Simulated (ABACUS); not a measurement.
SiO₂: single-point calculation at one volume of an equation of state (part 2 of 2)

SiO₂ (I-42d, 6 atoms in the cell); Kohn-Sham DFT of a periodic cell, r2SCAN, SG15 ONCV 1.2 PBE, no spin polarisation (ABACUS 3.10.1); cutoff 1319.75 eV, 5×5×5 k-mesh, fermi-dirac of 0.05 eV. The structure derives from a Materials Project entry. It belongs to a series of runs on one base structure; here: volume scaled by 1.02.

Geometry of the input (Å; fractional positions):
```
-2.4937  2.4937  3.6799
2.4937  -2.4937  3.6799
2.4937  2.4937  -3.6799
Si 0.7500  0.2500  0.5000
Si 0.0000  0.0000  0.0000
O  0.8750  0.0282  0.6532
O  0.9718  0.6250  0.8468
O  0.3750  0.2218  0.3468
O  0.7782  0.1250  0.1532
```

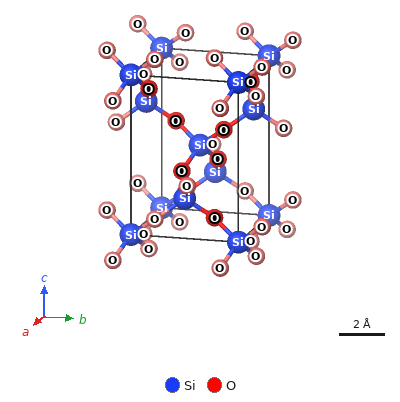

Fig. 1: The input geometry (ball-and-stick view of the cell 2 times as large as that of the calculation, set on its symmetry axes, seen slightly off an axis; neighbours outside the cell are drawn fainter). An atom can appear more than once, as a periodic image.

**Output, continued**
```
 PARALLEL PW FOR WAVE FUNCTIONS
     PROC   COLUMNS(POT)             PW
        1            829          12311
 --------------- sum -------------------
        1            829          12311

 SETUP NONLOCAL PSEUDOPOTENTIALS IN PLANE WAVE BASIS
 Si non-local projectors:
 projector 1 L=0
 projector 2 L=0
 projector 3 L=1
 projector 4 L=1
 O non-local projectors:
 projector 1 L=0
 projector 2 L=0
 projector 3 L=1
 projector 4 L=1
      TOTAL NUMBER OF NONLOCAL PROJECTORS = 48

 Init Non-Local PseudoPotential table :
 Init Non-Local-Pseudopotential done.

                                     npwx = 9985

 -------------------------------------------
 SELF-CONSISTENT
 -------------------------------------------
                                 init_chg = atomic

 PW ALGORITHM --------------- ION=   1  ELEC=   1--------------------------------

 Density error is 1.26602961148
                          Error Threshold = 0.01
----------------------------------------------------------
     Energy           Rydberg                 eV
----------------------------------------------------------
 E_KohnSham     -143.8327653702      -1956.9451681320
 E_Harris       -132.4304283570      -1801.8084142354
 E_Fermi        0.1864151340         2.5363080160
----------------------------------------------------------

 PW ALGORITHM --------------- ION=   1  ELEC=   2--------------------------------

 Density error is 0.23627871381
                          Error Threshold = 0.00395634253587
----------------------------------------------------------
     Energy           Rydberg                 eV
----------------------------------------------------------
 E_KohnSham     -144.1851315402      -1961.7393558259
 E_Harris       -148.0594349629      -2014.4519581554
 E_Fermi        0.2822399617         3.8400716819
----------------------------------------------------------

 PW ALGORITHM --------------- ION=   1  ELEC=   3--------------------------------

 Density error is 0.00808038352426
                          Error Threshold = 0.000738370980658
----------------------------------------------------------
     Energy           Rydberg                 eV
----------------------------------------------------------
 E_KohnSham     -144.2424899433      -1962.5197569361
 E_Harris       -143.4581514611      -1951.8482844180
 E_Fermi        0.2645251131         3.5990488019
----------------------------------------------------------

 PW ALGORITHM --------------- ION=   1  ELEC=   4--------------------------------

 Density error is 9.58517073862e-05
                          Error Threshold = 2.52511985133e-05
----------------------------------------------------------
     Energy           Rydberg                 eV
----------------------------------------------------------
 E_KohnSham     -144.2444586336      -1962.5465423417
 E_Harris       -144.3002824961      -1963.3060649568
 E_Fermi        0.2874380263         3.9107949800
----------------------------------------------------------

 PW ALGORITHM --------------- ION=   1  ELEC=   5--------------------------------

 Density error is 1.29452759081e-05
                          Error Threshold = 2.99536585582e-07
----------------------------------------------------------
     Energy           Rydberg                 eV
----------------------------------------------------------
 E_KohnSham     -144.2445331289      -1962.5475559034
 E_Harris       -144.2469871669      -1962.5809448027
 E_Fermi        0.2871295064         3.9065973509
----------------------------------------------------------

 PW ALGORITHM --------------- ION=   1  ELEC=   6--------------------------------

 Density error is 3.00119099787e-07
                          Error Threshold = 4.04539872128e-08
----------------------------------------------------------
     Energy           Rydberg                 eV
----------------------------------------------------------
 E_KohnSham     -144.2445384254      -1962.5476279649
 E_Harris       -144.2472484739      -1962.5845000669
 E_Fermi        0.2874920381         3.9115298481
----------------------------------------------------------

 PW ALGORITHM --------------- ION=   1  ELEC=   7--------------------------------

 Density error is 1.31476189083e-08
                          Error Threshold = 9.37872186833e-10
----------------------------------------------------------
     Energy           Rydberg                 eV
----------------------------------------------------------
 E_KohnSham     -144.2445385770      -1962.5476300284
 E_Harris       -144.2433112742      -1962.5309317164
 E_Fermi        0.2875304309         3.9120522081
----------------------------------------------------------

 PW ALGORITHM --------------- ION=   1  ELEC=   8--------------------------------

 Density error is 1.45210858328e-10
                          Error Threshold = 4.10863090883e-11
----------------------------------------------------------
     Energy           Rydberg                 eV
----------------------------------------------------------
 E_KohnSham     -144.2445385824      -1962.5476301021
 E_KS(sigma->0) -144.2445385824      -1962.5476301021
 E_Harris       -144.2445766418      -1962.5481479265
 E_band         -15.9791912591       -217.4080505554
 E_one_elec     -98.0649955097       -1334.2427132767
 E_Hartree      64.0711884495        871.7332405453
 E_xc           -33.8764336607       -460.9125257048
 E_Ewald        -76.3742978615       -1039.1256316658
 E_entropy(-TS) 0.0000000000         0.0000000000
 E_descf        0.0000000000         0.0000000000
 E_exx          0.0000000000         0.0000000000
 E_Fermi        0.2875425486         3.9122170782
----------------------------------------------------------

 charge density convergence is achieved
 final etot is -1962.5476301 eV
 EFERMI = 3.9122170782 eV

 STATE ENERGY(eV) AND OCCUPATIONS    NSPIN == 1
 1/5 kpoint (Cartesian) = 0.0000 0.0000 0.0000 (9969 pws)
       1       -20.0663      0.0160000
       2       -18.0855      0.0160000
       3       -18.0855      0.0160000
       4       -18.0297      0.0160000
       5       -9.13524      0.0160000
       6       -5.35248      0.0160000
       7       -5.35248      0.0160000
       8       -5.09048      0.0160000
       9       -2.33537      0.0160000
      10       -1.89868      0.0160000
      11       -1.41216      0.0160000
      12       -1.41216      0.0160000
      13       -1.36299      0.0160000
      14      -0.539460      0.0160000
      15       0.186357      0.0160000
      16       0.186357      0.0160000
      17        6.56244    1.52964e-25
      18        9.92857    8.84500e-55
      19        11.4972    2.09918e-68
      20        11.8384    2.28134e-71

 2/5 kpoint (Cartesian) = 0.040101 0.0000 -0.027175 (9948 pws)
       1       -19.9522       0.128000
       2       -18.2529       0.128000
       3       -18.0911       0.128000
       4       -18.0514       0.128000
       5       -8.84114       0.128000
       6       -5.47308       0.128000
       7       -5.29048       0.128000
       8       -5.02125       0.128000
       9       -2.32916       0.128000
      10       -1.87545       0.128000
      11       -1.82207       0.128000
      12       -1.41281       0.128000
      13       -1.35637       0.128000
      14      -0.532584       0.128000
      15      0.0621610       0.128000
      16       0.120902       0.128000
      17        7.16329    7.39163e-30
      18        10.2279    1.77606e-56
      19        10.9448    1.05510e-62
      20        11.6890    3.62086e-69

 3/5 kpoint (Cartesian) = 0.080202 0.0000 -0.054350 (9985 pws)
       1       -19.6991       0.128000
       2       -18.6114       0.128000
       3       -18.0984       0.128000
       4       -18.0639       0.128000
       5       -8.26439       0.128000
       6       -5.82471       0.128000
       7       -5.12619       0.128000
       8       -4.91682       0.128000
       9       -2.52369       0.128000
      10       -2.14149       0.128000
      11       -1.85060       0.128000
      12       -1.42353       0.128000
      13       -1.29627       0.128000
      14      -0.604207       0.128000
      15      -0.225881       0.128000
      16      0.0487169       0.128000
      17        8.49773    1.89637e-41
      18        10.1391    1.05010e-55
      19        10.6632    2.94409e-60
      20        11.3133    6.63568e-66

 4/5 kpoint (Cartesian) = 0.040101 0.040101 -0.054350 (9958 pws)
       1       -19.7779       0.128000
       2       -18.4959       0.128000
       3       -18.1006       0.128000
       4       -18.0682       0.128000
       5       -8.41438       0.128000
       6       -5.78571       0.128000
       7       -5.05494       0.128000
       8       -4.99876       0.128000
       9       -2.27031       0.128000
      10       -2.23311       0.128000
      11       -1.93157       0.128000
      12       -1.38931       0.128000
      13       -1.26991       0.128000
      14      -0.677721       0.128000
      15     -0.0760118       0.128000
      16      0.0342405       0.128000
      17        7.98548    5.33705e-37
      18        10.4317    3.01817e-58
      19        10.7578    4.43731e-61
      20        11.3759    1.89967e-66

 5/5 kpoint (Cartesian) = 0.12030 0.16040 0.081524 (9966 pws)
       1       -19.5393       0.256000
       2       -18.8025       0.256000
       3       -18.1047       0.256000
       4       -18.0761       0.256000
       5       -7.90322       0.256000
       6       -6.25153       0.256000
       7       -4.93660       0.256000
       8       -4.84568       0.256000
       9       -2.62728       0.256000
      10       -2.19834       0.256000
      11       -1.95736       0.256000
      12       -1.31141       0.256000
      13       -1.10174       0.256000
      14      -0.798994       0.256000
      15      -0.345687       0.256000
      16     0.00108817       0.256000
      17        9.31246    3.17888e-48
      18        9.96456    6.89032e-54
      19        10.6047    1.89667e-59
      20        11.1055    8.46701e-64

------------------------------------------------------------------------------------------
 TOTAL-FORCE (eV/Angstrom)
------------------------------------------------------------------------------------------
                       Si1         0.0000000000         0.0000000000         0.0000000000
                       Si2         0.0000000000         0.0000000000         0.0000000000
                        O1         0.0545656893         0.0000000000         0.0000000000
                        O2         0.0000000000        -0.0545656893         0.0000000000
                        O3        -0.0545656893         0.0000000000         0.0000000000
                        O4         0.0000000000         0.0545656893         0.0000000000
------------------------------------------------------------------------------------------

----------------------------------------------------------------
 TOTAL-STRESS (KBAR)
----------------------------------------------------------------
       -18.4569281788        -0.0000000000        -0.0000000000
        -0.0000000000       -18.4569281788         0.0000000000
        -0.0000000000        -0.0000000000       -19.8181429779
----------------------------------------------------------------
 TOTAL-PRESSURE: -18.910666 KBAR

 --------------------------------------------
 !FINAL_ETOT_IS -1962.5476301020769370 eV
 --------------------------------------------
```

**Standard output**
```
ABACUS v3.10.1

               Atomic-orbital Based Ab-initio Computation at UStc

 dft_functional readin is: MGGA_X_R2SCAN+MGGA_C_R2SCAN
 dft_functional in pseudopot file is: PBE
 Please make sure this is what you need
 dft_functional readin is: MGGA_X_R2SCAN+MGGA_C_R2SCAN
 dft_functional in pseudopot file is: PBE
 Please make sure this is what you need
 UNIFORM GRID DIM        : 64 * 64 * 64
 UNIFORM GRID DIM(BIG)   : 64 * 64 * 64
func,idMGGA_X_R2SCAN 497
func,idMGGA_C_R2SCAN 498
 ---------------------------------------------------------
 Self-consistent calculations for electrons
 ---------------------------------------------------------
 SPIN    KPOINTS         PROCESSORS  THREADS
 1       18              4           4
 ---------------------------------------------------------
 Use plane wave basis
 ---------------------------------------------------------
 ELEMENT NATOM       XC
 Si      2
 O       4
 ---------------------------------------------------------
 Initial plane wave basis and FFT box
 ---------------------------------------------------------
 -------------------------------------------
 SELF-CONSISTENT :
 -------------------------------------------
 START CHARGE      : atomic
 ITER       ETOT/eV          EDIFF/eV         DRHO         DKIN
 DA1     -1.95694517e+03   0.00000000e+00   1.2660e+00   3.4107e-01
 DA2     -1.96173936e+03  -4.79418769e+00   2.3628e-01   2.2712e-01
 DA3     -1.96251976e+03  -7.80401110e-01   8.0804e-03   2.5628e-02
 DA4     -1.96254654e+03  -2.67854056e-02   9.5852e-05   7.6496e-03
 DA5     -1.96254756e+03  -1.01356168e-03   1.2945e-05   2.8426e-04
 DA6     -1.96254763e+03  -7.20615444e-05   3.0012e-07   2.3581e-04
 DA7     -1.96254763e+03  -2.06350943e-06   1.3148e-08   3.0232e-05
 DA8     -1.96254763e+03  -7.36692960e-08   1.4521e-10   8.8478e-06
----------------------------------------------------------------
 TOTAL-STRESS (KBAR)
----------------------------------------------------------------
       -18.4569281788        -0.0000000000        -0.0000000000
        -0.0000000000       -18.4569281788         0.0000000000
        -0.0000000000        -0.0000000000       -19.8181429779
----------------------------------------------------------------
 TOTAL-PRESSURE: -18.910666 KBAR
```

**Summary**

```csv
quantity,value
outcome,converged
space group (tolerance 0.01 Å),I-42d (122)
electrons treated,32
free energy,−1962.5476 eV
Fermi energy,3.912 eV
gap on the k-point mesh,6.38 eV
pressure,−1.89 GPa
largest force (length of the vector),0.055 eV/Å
```

Hardware used: 4 MPI ranks of Intel Xeon 6975P-C (Granite Rapids). The host was shared with other jobs.
